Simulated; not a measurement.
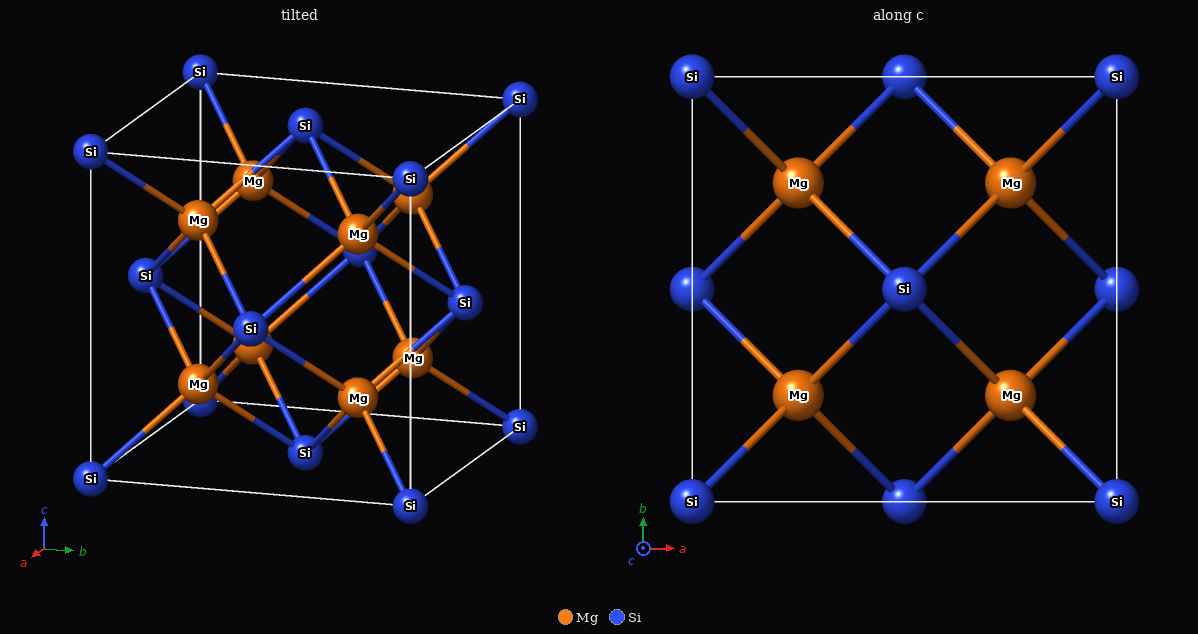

The crystal in a ball-and-stick representation, seen slightly off an axis and along the c axis. One conventional unit cell is framed, with atoms on its boundary repeated.

Cell constants: a = 6.39 Å, b = 6.39 Å, c = 6.39 Å, α = 90.00°, β = 90.00°, γ = 90.00°.

Pairs joined by sticks: Mg–Si up to 3.28 Å (cut-off distances).

**What composition does the cell have?**

Mg2Si. The cell holds 8 Mg, 4 Si, counting shared atoms by their share.

**Lattice type?**

Face-centred cubic.

**Determine the space group.**

Fm-3m (No. 225), with Mg on 8c and Si on 4a.

**Identify the structure type.**

Antifluorite.

**Does the bonding give isolated units, chains, sheets or a framework?**

The bonds build a three-dimensional framework.

The structure comes from a structure as deposited in the Crystallography Open Database. Earlier steps of the study, as a rule a relaxation of our own, may have changed the cell and positions, so they can lie some per cent off the listed ones. It was run through an electronic-structure code as a DFT input.

Run time: the r2SCAN single point behind this (3 atoms in its input) took 61 s of wall time on 4 threads of Arm Neoverse V1, with a peak memory of 0.96 GiB. Command: `dft run input.yaml --threads 4 --pin off --max-ram 9216MiB --backend cpu --events-out ev --progress --plain --runs-dir out`. The host was shared, and the program was a development build.
